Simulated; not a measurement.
```yaml
crystal:
  lattice:
    - [4.49351, 0.00000, 0.00000]
    - [0.00000, -6.92619, 0.00000]
    - [0.00000, 0.00000, -12.47215]
  atoms:
    - { symbol: Hg, position: [0.00000, 0.83777, 0.50414] }
    - { symbol: Hg, position: [0.50000, 0.33777, 0.50414] }
    - { symbol: Hg, position: [0.00000, 0.16223, 0.00414] }
    - { symbol: Hg, position: [0.50000, 0.66223, 0.00414] }
    - { symbol: Br, position: [0.00000, 0.10968, 0.63660] }
    - { symbol: Br, position: [0.50000, 0.60968, 0.63660] }
    - { symbol: Br, position: [0.00000, 0.89032, 0.13660] }
    - { symbol: Br, position: [0.50000, 0.39032, 0.13660] }
    - { symbol: Br, position: [0.00000, 0.43376, 0.87127] }
    - { symbol: Br, position: [0.50000, 0.93376, 0.87127] }
    - { symbol: Br, position: [0.00000, 0.56624, 0.37127] }
    - { symbol: Br, position: [0.50000, 0.06624, 0.37127] }
```

Space group Cmc2₁.

The calculation used DFT PBE+D3(BJ), scalar-relativistic, plane waves, PAW.

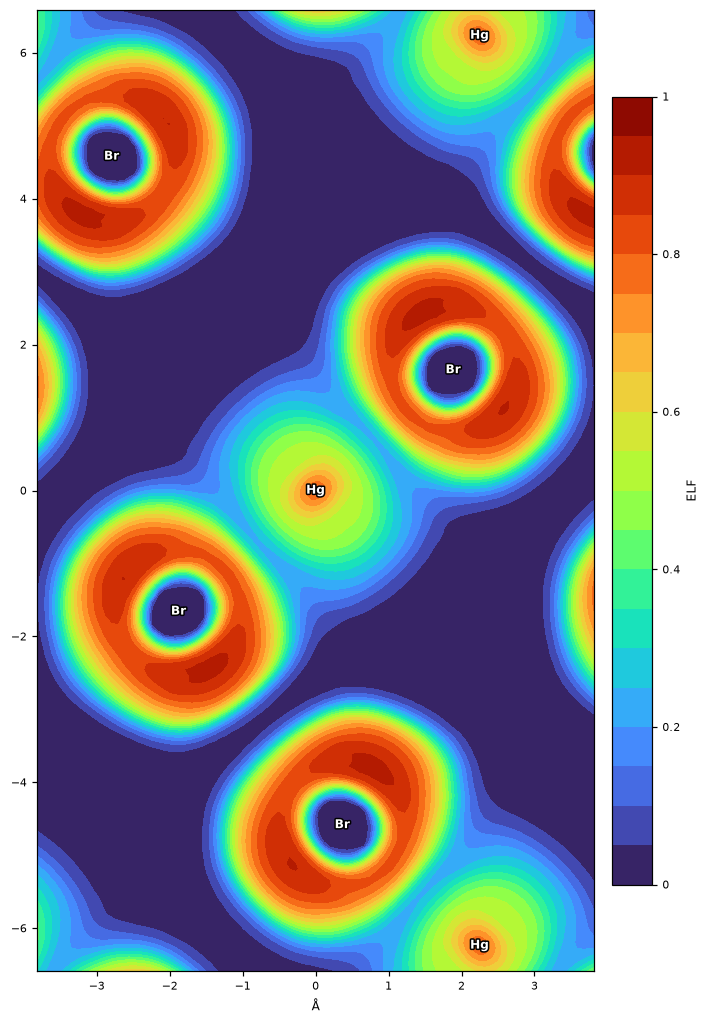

HgBr2. Electron localisation function on the (100) plane of the conventional cell.

Q: What do the fields say about this system?

A: The plane passes through Hg and Br nuclei. Hg–Br (2.51 Å): the ELF is about 0.40 at the midpoint and 0.25 at its lowest between the atoms. The ELF also peaks beside Br, away from the bonds: lone-pair regions. The features right at Hg lie inside the PAW spheres, where the map follows smoothed inner orbitals and isn't to be read closely.

Q: Metal or insulator at this level of theory?

A: It is gapped, with a Kohn–Sham gap of 2.2 eV at the computed k-points, an upper bound to the gap of this method.

Time and hardware: a run of the PBE+D3(BJ) cell relaxation behind this (6 atoms in its input) needed 3.7 min of wall time on one thread of Arm Neoverse V2, with a peak memory of 0.54 GiB. Launch command: `dft run input.yaml --threads 1 --pin off --max-ram 2560MiB --backend cpu --events-out ev --progress --plain --runs-dir out`. The host was shared, so the time is rough. The program was a development build.
